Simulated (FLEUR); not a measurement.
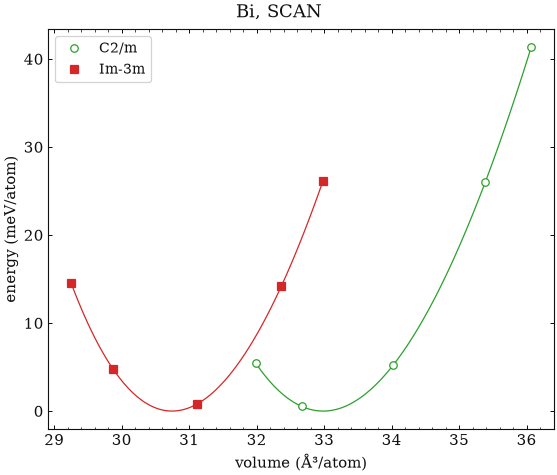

The picture above shows the energy against volume, with one curve for each structure, for Bi. Each energy curve has its own zero, so the curves don't rank the structures.

Computed with FLEUR MaX-R8.1 (later development tree): all-electron LAPW DFT, no spin polarisation; energies at scaled volumes of the given cell, shape and fractions fixed, counted from the fit's minimum, third-order Birch-Murnaghan fit. Level: SCAN.

- occupations: Fermi–Dirac
- smearing width: 0.05 eV
- potentials: all electron

Settings that differ: C2/m: k mesh 6×6×9; Im-3m: k mesh 9×9×9.

Q: Order the curves by fitted equilibrium volume, smallest first.

A: Im-3m 30.745, C2/m 32.985 Å³/atom.

Q: Order the curves by fitted bulk modulus, smallest first.

A: C2/m 54.4, Im-3m 58.5 GPa.

Limits of the calculation: spin-orbit coupling left out, heavy elements; the atomic fractions, and in a volume scan the shape, are frozen while scaling, which makes layered, chain and framework solids too stiff.

The computed values:

C2/m:
```
volume (Å³/atom)  energy (meV/atom)
           31.98               5.45
           32.66               0.54
           34.03               5.26
           35.39              26.02
           36.07              41.33
```

Im-3m:
```
volume (Å³/atom)  energy (meV/atom)
           29.25              14.53
           29.87               4.81
           31.12               0.76
           32.36              14.18
           32.98              26.16
```
